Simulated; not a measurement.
# MnN: what the fields show

The calculation's input:

```
crystal:
  lattice:
    - [0.0, 2.0974744989, 2.0974744989]
    - [2.0974744989, 0.0, 2.0974744989]
    - [2.0974744989, 2.0974744989, 0.0]
  atoms:
    - { symbol: Mn, position: [0.0, 0.0, 0.0], spin: 3.66 }
    - { symbol: "N", position: [0.5, 0.5, 0.5] }
basis:
  ecutwfc: 500
kpoints:
  mp_grid: { grid: [18, 18, 18] }
hamiltonian:
  xc: r2scan
scf:
  occupations: { method: gaussian, width: 0.1 }
output:
  forces: true
  stress: true
  eigenvalues: true
  populations: true
  write_density: true
  write_potential: true
  elf: true
  volumetric_format: npy
magnetization:
  spin_polarized: true
relax:
  adjacent_minimum: "off"
  f_tol: 0.01
  max_steps: 60
  cell: { stress_tol: 0.1 }
```

Command:

```sh
dft run input.yaml --threads 1 --pin off --max-ram 2560MiB --backend cpu --events-out ev --progress --plain --runs-dir out
```

Below, planes, directions and counts refer to the conventional cell (a = 4.19 Å, b = 4.19 Å, c = 4.19 Å, α = 90.00°, β = 90.00°, γ = 90.00°).

The fields are those of the run's last geometry, not of the input's.

Space group Fm-3m; spin-polarised.

Theory: DFT r2SCAN, scalar-relativistic, plane waves, PAW.

In a PAW calculation such maps are meaningful between the atoms, not at the nuclei.

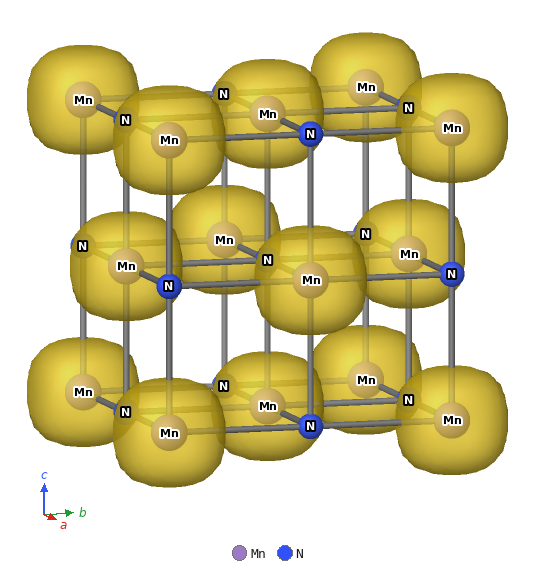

Figure 1. Isosurfaces of the spin density (up minus down) at +0.3 (yellow) and −0.3 e/Å³ (cyan), seen slightly off an axis. Sticks mark near contacts.

Which atoms carry the moments, and with what signs?

Answer. The largest spin moments sit on Mn: +3.3 μB (×4) in one cell of 8 atoms: parallel main moments, as the calculation's own cell holds one site of this kind. The cell of the calculation (2 atoms) carries 3.7 μB of net spin moment. Only one sign reaches the isovalue.

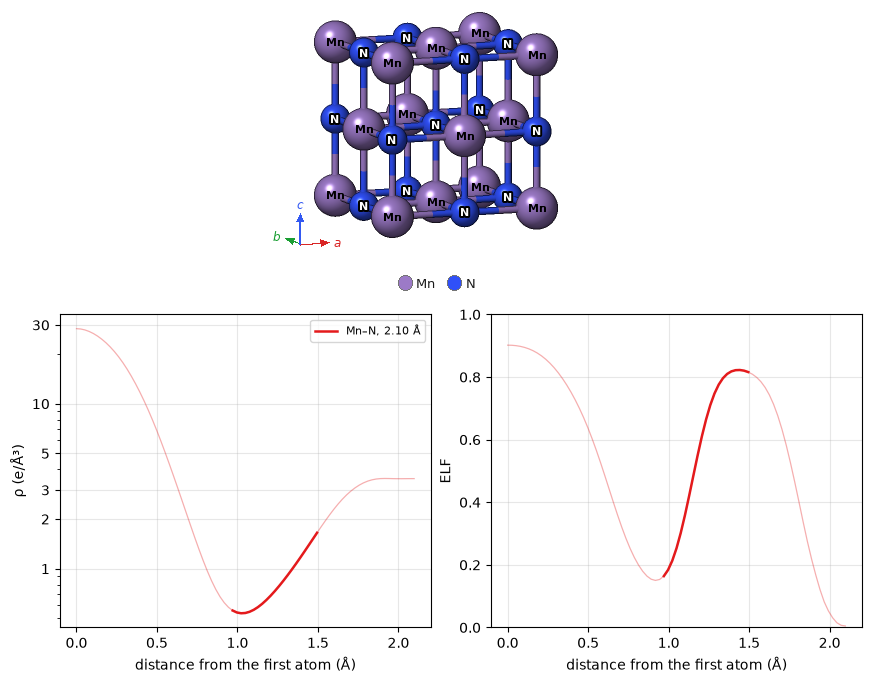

Figure 2. Valence charge density (pseudo) and ELF along straight lines between neighbouring atoms. Thin, pale parts lie inside the atomic spheres. The structure is drawn too.

What can be read from the curves?

Answer. Mn–N (2.10 Å): ρ is about 0.54 e/Å³ halfway; the ELF peaks at about 0.80 in the valence shell of N, 0.7 Å from its nucleus, and is about 0.25 at the midpoint (no localised pair shows between them).

Metal or insulator at this level of theory?

Answer. It has no gap at the Fermi level in this calculation; for some compounds with open d or f shells that is a failure of the functional, or of the magnetic order tried, and not a property.

Cost: the r2SCAN cell relaxation behind this (2 atoms in its input) took 20 s of wall time on one thread of virtual AMD Turin (Zen 5), with a peak memory of 0.53 GiB. The host was shared, so the time is rough. The program was a development build.
